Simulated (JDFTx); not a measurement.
# SnTe (Fm-3m) in JDFTx: equation of state, part 2 of 2

JDFTx 1.7.0 (patched build).

## 3. Equation of state, PBE, 30.03 Å³/atom (volume scaled by 0.96)

Input file SnTe.in:

```
lattice \
    0.0000000000     5.8737709443     5.8737709443 \
    5.8737709443     0.0000000000     5.8737709443 \
    5.8737709443     5.8737709443     0.0000000000
coords-type Lattice
ion Te     0.5000000000     0.5000000000     0.5000000000 1
ion Sn     0.0000000000     0.0000000000     0.0000000000 1

ion-species pseudo/Te.upf
ion-species pseudo/Sn.upf
elec-cutoff 40 320
elec-ex-corr gga-PBE
kpoint-folding 7 7 7
elec-smearing Fermi 0.0018374661
elec-n-bands 22
electronic-SCF nIterations 100 energyDiffThreshold 1e-09
electronic-minimize nIterations 30 energyDiffThreshold 1e-7
forces-output-coords Cartesian

dump-name run.$VAR
dump End Ecomponents EigStats BandEigs Kpoints Forces Stress
```

Potentials or basis: PseudoDojo-SR-PBE-0.4.1-standard (Te) + PseudoDojo-SR-PBE-0.5-standard (Sn) with smoothed tails.

The run is started by

```console
$ jdftx -c 1 -i SnTe.in -o SnTe.out
```

The log of the run:

```text
*************** JDFTx 1.7.0 (patched build) ***************

Input parsed successfully to the following command list (including defaults):
[... the input with its defaults ...]

---------- Setting up symmetries ----------

Found 48 point-group symmetries of the bravais lattice
Found 48 space-group symmetries with basis
Applied RMS atom displacement 0 bohrs to make symmetries exact.

---------- Initializing the Grid ----------
R =
[            0      5.87377      5.87377  ]
[      5.87377            0      5.87377  ]
[      5.87377      5.87377            0  ]
unit cell volume = 405.304
G =
[  -0.534851   0.534851   0.534851  ]
[   0.534851  -0.534851   0.534851  ]
[   0.534851   0.534851  -0.534851  ]
Minimum fftbox size, Smin = [  68  68  68  ]
Chosen fftbox size, S = [  70  70  70  ]

---------- Initializing tighter grid for wavefunction operations ----------
R =
[            0      5.87377      5.87377  ]
[      5.87377            0      5.87377  ]
[      5.87377      5.87377            0  ]
unit cell volume = 405.304
G =
[  -0.534851   0.534851   0.534851  ]
[   0.534851  -0.534851   0.534851  ]
[   0.534851   0.534851  -0.534851  ]
Minimum fftbox size, Smin = [  48  48  48  ]
Chosen fftbox size, S = [  48  48  48  ]

---------- Exchange Correlation functional ----------
Initalized PBE GGA exchange.
Initalized PBE GGA correlation.

---------- Setting up pseudopotentials ----------
Width of ionic core gaussian charges (only for fluid interactions / plotting) set to 0

Reading pseudopotential file 'pseudo/Te.upf':
  'Te' pseudopotential, 'PBE' functional
  Generated using ONCVPSP code by D. R. Hamann
  16 valence electrons, 3 orbitals, 6 projectors, 1001 radial grid points, with lMax = 2
    4D    l: 2   occupation: 10.0   eigenvalue: -1.530718
    5S    l: 0   occupation:  2.0   eigenvalue: -0.555231
    5P    l: 1   occupation:  4.0   eigenvalue: -0.218780
  Core radius for overlap checks: 2.04 bohrs.

Reading pseudopotential file 'pseudo/Sn.upf':
  'Sn' pseudopotential, 'PBE' functional
  Generated using ONCVPSP code by D. R. Hamann
  14 valence electrons, 3 orbitals, 6 projectors, 1001 radial grid points, with lMax = 2
    4D    l: 2   occupation: 10.0   eigenvalue: -0.949566
    5S    l: 0   occupation:  2.0   eigenvalue: -0.387678
    5P    l: 1   occupation:  2.0   eigenvalue: -0.135764
  Core radius for overlap checks: 2.33 bohrs.

Initialized 2 species with 2 total atoms.

Folded 1 k-points by 7x7x7 to 343 k-points.

---------- Setting up k-points, bands, fillings ----------
Reduced to 20 k-points under symmetry.
Computing the number of bands and number of electrons
Calculating initial fillings.
nElectrons:  30.000000   nBands: 22   nStates: 20

----- Setting up reduced wavefunction bases (one per k-point) -----
average nbasis = 4897.006 , ideal nbasis = 4897.393

---------- Setting up ewald sum ----------
Optimum gaussian width for ewald sums = 2.667765 bohr.
Real space sum over 1331 unit cells with max indices [  5  5  5  ]
Reciprocal space sum over 2197 terms with max indices [  6  6  6  ]

---------- Allocating electronic variables ----------
Initializing wave functions:  linear combination of atomic orbitals
Note: number of bands (22) exceeds available atomic orbitals (18)
Te pseudo-atom occupations:   s ( 2 )  p ( 4 )  d ( 10 )
Sn pseudo-atom occupations:   s ( 2 )  p ( 2 )  d ( 10 )
	FillingsUpdate:  mu: +0.407105272  nElectrons: 30.000000
LCAOMinimize: Iter:   0  F: -161.0542801791875718  |grad|_K:  1.162e-03  alpha:  1.000e+00
	FillingsUpdate:  mu: +0.408767215  nElectrons: 30.000000
LCAOMinimize: Iter:   1  F: -161.0575208481571394  |grad|_K:  6.000e-05  alpha:  4.566e-01  linmin: -2.042e-01  cgtest:  9.520e-01
LCAOMinimize: Encountered beta<0, resetting CG.
	FillingsUpdate:  mu: +0.408837000  nElectrons: 30.000000
LCAOMinimize: Iter:   2  F: -161.0575291862258496  |grad|_K:  6.027e-06  alpha:  4.787e-01  linmin:  8.330e-03  cgtest: -1.275e-02
	FillingsUpdate:  mu: +0.408829546  nElectrons: 30.000000
LCAOMinimize: Iter:   3  F: -161.0575293541161841  |grad|_K:  2.892e-07  alpha:  9.565e-01  linmin:  1.525e-04  cgtest:  2.481e-02
	FillingsUpdate:  mu: +0.408830135  nElectrons: 30.000000
LCAOMinimize: Iter:   4  F: -161.0575293544781914  |grad|_K:  6.190e-08  alpha:  8.981e-01  linmin: -2.698e-03  cgtest:  2.961e-02
LCAOMinimize: Converged (|Delta F|<1.000000e-06 for 2 iters).

-------- Electronic minimization -----------
Will mix electronic density at each iteration.
	FillingsUpdate:  mu: +0.408830135  nElectrons: 30.000000
	FillingsUpdate:  mu: +0.393170762  nElectrons: 30.000000
SCF: Cycle:  0   F: -161.095425910208689   dF: -3.790e-02   |Residual|: 2.578e-02   |deigs|: 1.192e-01
	FillingsUpdate:  mu: +0.392842083  nElectrons: 30.000000
SCF: Cycle:  1   F: -161.096259131159172   dF: -8.332e-04   |Residual|: 1.341e-02   |deigs|: 7.363e-03
	FillingsUpdate:  mu: +0.392697338  nElectrons: 30.000000
SCF: Cycle:  2   F: -161.096343949011441   dF: -8.482e-05   |Residual|: 3.614e-03   |deigs|: 3.306e-03
	FillingsUpdate:  mu: +0.392773285  nElectrons: 30.000000
SCF: Cycle:  3   F: -161.096350463570218   dF: -6.515e-06   |Residual|: 7.276e-04   |deigs|: 6.006e-04
	FillingsUpdate:  mu: +0.392821062  nElectrons: 30.000000
SCF: Cycle:  4   F: -161.096351150276774   dF: -6.867e-07   |Residual|: 2.499e-04   |deigs|: 1.312e-04
	FillingsUpdate:  mu: +0.392853633  nElectrons: 30.000000
SCF: Cycle:  5   F: -161.096351392702417   dF: -2.424e-07   |Residual|: 1.087e-04   |deigs|: 1.447e-04
	FillingsUpdate:  mu: +0.392868058  nElectrons: 30.000000
SCF: Cycle:  6   F: -161.096351426884723   dF: -3.418e-08   |Residual|: 3.082e-05   |deigs|: 4.386e-05
	FillingsUpdate:  mu: +0.392867958  nElectrons: 30.000000
SCF: Cycle:  7   F: -161.096351443304144   dF: -1.642e-08   |Residual|: 6.907e-06   |deigs|: 8.733e-05
	FillingsUpdate:  mu: +0.392868080  nElectrons: 30.000000
SCF: Cycle:  8   F: -161.096351444911960   dF: -1.608e-09   |Residual|: 6.754e-06   |deigs|: 2.295e-05
	FillingsUpdate:  mu: +0.392868294  nElectrons: 30.000000
SCF: Cycle:  9   F: -161.096351445934715   dF: -1.023e-09   |Residual|: 2.081e-06   |deigs|: 1.914e-05
	FillingsUpdate:  mu: +0.392868270  nElectrons: 30.000000
SCF: Cycle: 10   F: -161.096351446036692   dF: -1.020e-10   |Residual|: 7.723e-07   |deigs|: 6.012e-06
	FillingsUpdate:  mu: +0.392868231  nElectrons: 30.000000
SCF: Cycle: 11   F: -161.096351446096179   dF: -5.949e-11   |Residual|: 4.886e-07   |deigs|: 8.645e-06
SCF: Converged (|Delta E|<1.000000e-09 for 2 iters).

Setting wave functions to eigenvectors of Hamiltonian

# Stress tensor in Cartesian coordinates [Eh/a0^3]:
[ -0.000152911            0            0  ]
[            0 -0.000152911            0  ]
[            0            0 -0.000152911  ]

# Ionic positions in lattice coordinates:
ion Te   0.500000000000000   0.500000000000000   0.500000000000000 1
ion Sn   0.000000000000000   0.000000000000000   0.000000000000000 1

# Forces in Cartesian coordinates:
force Te   0.000000000000000  -0.000000000000000  -0.000000000000000 1
force Sn   0.000000000000000  -0.000000000000000   0.000000000000000 1

# Energy components:
   Eewald =     -108.9827137537547941
       EH =       43.5613340913115152
     Eloc =     -123.7442566012077805
      Enl =      -51.8051379110271881
      Exc =      -46.6929540431807126
 Exc_core =       22.5885760921318735
       KE =      103.9788044036787511
-------------------------------------
     Etot =     -161.0963477220483355
       TS =        0.0000037240478453
-------------------------------------
        F =     -161.0963514460961790

IonicMinimize: Iter:   0  F: -161.096351446096179  |grad|_K:        nan
IonicMinimize: None of the convergence criteria satisfied after 0 iterations.

#--- Lowdin population analysis ---
# oxidation-state Te -0.011
# oxidation-state Sn +0.072

Dumping 'run.eigStats' ...
	eMin: -0.978663 at state 14 ( [ +0.000000 +0.428571 +0.428571 ] spin 0 )
	HOMO: +0.381955 at state 3 ( [ +0.000000 +0.000000 +0.428571 ] spin 0 )
	mu  : +0.392868
	LUMO: +0.405533 at state 3 ( [ +0.000000 +0.000000 +0.428571 ] spin 0 )
	eMax: +0.808970 at state 14 ( [ +0.000000 +0.428571 +0.428571 ] spin 0 )
	HOMO-LUMO gap: +0.023577
	Optical gap  : +0.023577 at state 3 ( [ +0.000000 +0.000000 +0.428571 ] spin 0 )
Done!
```

Results:

| Item | Value |
| --- | --- |
| Free energy | -4383.6550 eV |
| Pressure | 4.5 GPa |
| Band gap on the k mesh | 0.64 eV, direct |

Caveat: spin-orbit coupling is left out, which moves the levels of the heavy elements; an odd mesh through Γ misses points on the zone boundary, where band edges often lie.

## 4. Equation of state, PBE, 30.66 Å³/atom (volume scaled by 0.98)

SnTe.in: that of step 3 with these lines changed.

```diff
@@ -1,5 +1,5 @@
 lattice \
-    0.0000000000     5.8737709443     5.8737709443 \
-    5.8737709443     0.0000000000     5.8737709443 \
-    5.8737709443     5.8737709443     0.0000000000
+    0.0000000000     5.9142809895     5.9142809895 \
+    5.9142809895     0.0000000000     5.9142809895 \
+    5.9142809895     5.9142809895     0.0000000000
 coords-type Lattice
```

The run is started by

```console
$ jdftx -c 1 -i SnTe.in -o SnTe.out
```

Hardware: 1 thread of Arm Neoverse V1, shared host.

The run converged. Its results:

```
Free energy            : -4383.6856 eV
Pressure               : 3.3 GPa
Band gap on the k mesh : 0.68 eV, direct
```

Caveat: spin-orbit coupling is left out, which moves the levels of the heavy elements; an odd mesh through Γ misses points on the zone boundary, where band edges often lie.

## 5. Equation of state, PBE, 31.28 Å³/atom

SnTe.in: that of step 4 with these lines changed.

```diff
@@ -1,5 +1,5 @@
 lattice \
-    0.0000000000     5.9142809895     5.9142809895 \
-    5.9142809895     0.0000000000     5.9142809895 \
-    5.9142809895     5.9142809895     0.0000000000
+    0.0000000000     5.9542435598     5.9542435598 \
+    5.9542435598     0.0000000000     5.9542435598 \
+    5.9542435598     5.9542435598     0.0000000000
 coords-type Lattice
```

The run is started by

```console
$ jdftx -c 1 -i SnTe.in -o SnTe.out
```

It converged, with:

```yaml
Free_energy: -4383.7075 eV
Pressure: 2.3 GPa
Band_gap_on_the_k_mesh: 0.67 eV, direct
```

Caveat: spin-orbit coupling is left out, which moves the levels of the heavy elements; an odd mesh through Γ misses points on the zone boundary, where band edges often lie.

## 6. Equation of state, PBE, 31.91 Å³/atom (volume scaled by 1.02)

SnTe.in: that of step 5 with these lines changed.

```diff
@@ -1,5 +1,5 @@
 lattice \
-    0.0000000000     5.9542435598     5.9542435598 \
-    5.9542435598     0.0000000000     5.9542435598 \
-    5.9542435598     5.9542435598     0.0000000000
+    0.0000000000     5.9936767855     5.9936767855 \
+    5.9936767855     0.0000000000     5.9936767855 \
+    5.9936767855     5.9936767855     0.0000000000
 coords-type Lattice
```

Potentials or basis: PseudoDojo-SR-PBE-0.4.1-standard (Te) + PseudoDojo-SR-PBE-0.5-standard (Sn) with smoothed tails.

The run is started by

```console
$ jdftx -c 1 -i SnTe.in -o SnTe.out
```

Results (log left out):

- Free energy: -4383.7216 eV
- Pressure: 1.3 GPa
- Band gap on the k mesh: 0.67 eV, direct

Caveat: spin-orbit coupling is left out, which moves the levels of the heavy elements; an odd mesh through Γ misses points on the zone boundary, where band edges often lie.

## 7. Equation of state, PBE, 32.53 Å³/atom (volume scaled by 1.04)

SnTe.in: that of step 6 with these lines changed.

```diff
@@ -1,5 +1,5 @@
 lattice \
-    0.0000000000     5.9936767855     5.9936767855 \
-    5.9936767855     0.0000000000     5.9936767855 \
-    5.9936767855     5.9936767855     0.0000000000
+    0.0000000000     6.0325978552     6.0325978552 \
+    6.0325978552     0.0000000000     6.0325978552 \
+    6.0325978552     6.0325978552     0.0000000000
 coords-type Lattice
```

The run is started by

```console
$ jdftx -c 1 -i SnTe.in -o SnTe.out
```

Hardware: 1 thread of Arm Neoverse V1, shared host.

The run converged. Its results:

```yaml
Free_energy: -4383.7286 eV
Pressure: 0.5 GPa
Band_gap_on_the_k_mesh: 0.67 eV, direct
Loewdin_charges: Te -0.07; Sn +0.13 e
```

Caveat: spin-orbit coupling is left out, which moves the levels of the heavy elements; an odd mesh through Γ misses points on the zone boundary, where band edges often lie.

## 8. Equation of state, PBE, 33.16 Å³/atom (volume scaled by 1.06)

SnTe.in: that of step 7 with these lines changed.

```diff
@@ -1,5 +1,5 @@
 lattice \
-    0.0000000000     6.0325978552     6.0325978552 \
-    6.0325978552     0.0000000000     6.0325978552 \
-    6.0325978552     6.0325978552     0.0000000000
+    0.0000000000     6.0710230813     6.0710230813 \
+    6.0710230813     0.0000000000     6.0710230813 \
+    6.0710230813     6.0710230813     0.0000000000
 coords-type Lattice
```

The run is started by

```console
$ jdftx -c 1 -i SnTe.in -o SnTe.out
```

The run converged. Its results:

| Property | Result |
| --- | --- |
| Free energy | -4383.7292 eV |
| Pressure | -0.3 GPa |
| Band gap on the k mesh | 0.67 eV, direct |
| Loewdin charges | Te -0.09; Sn +0.14 e |

Caveat: spin-orbit coupling is left out, which moves the levels of the heavy elements; an odd mesh through Γ misses points on the zone boundary, where band edges often lie.

## 9. Equation of state, PBE

Potentials or basis: PseudoDojo-SR-PBE-0.4.1-standard (Te) + PseudoDojo-SR-PBE-0.5-standard (Sn) with smoothed tails.

This step only gathers the single runs of the series.

Results:

```
Equilibrium volume                      : 32.91 Å³/atom
Bulk modulus                            : 40 GPa
Pressure derivative of the bulk modulus : 4.4
```

Energy against volume, from the lowest point:
```tsv
volume (Å³/atom)	energy (meV/atom)
29.404	57.24
30.030	37.10
30.656	21.81
31.281	10.86
31.907	3.81
32.532	0.31
33.158	0.00
```

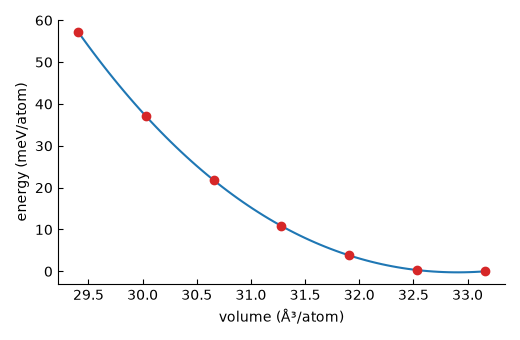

The points and the Birch-Murnaghan fit.
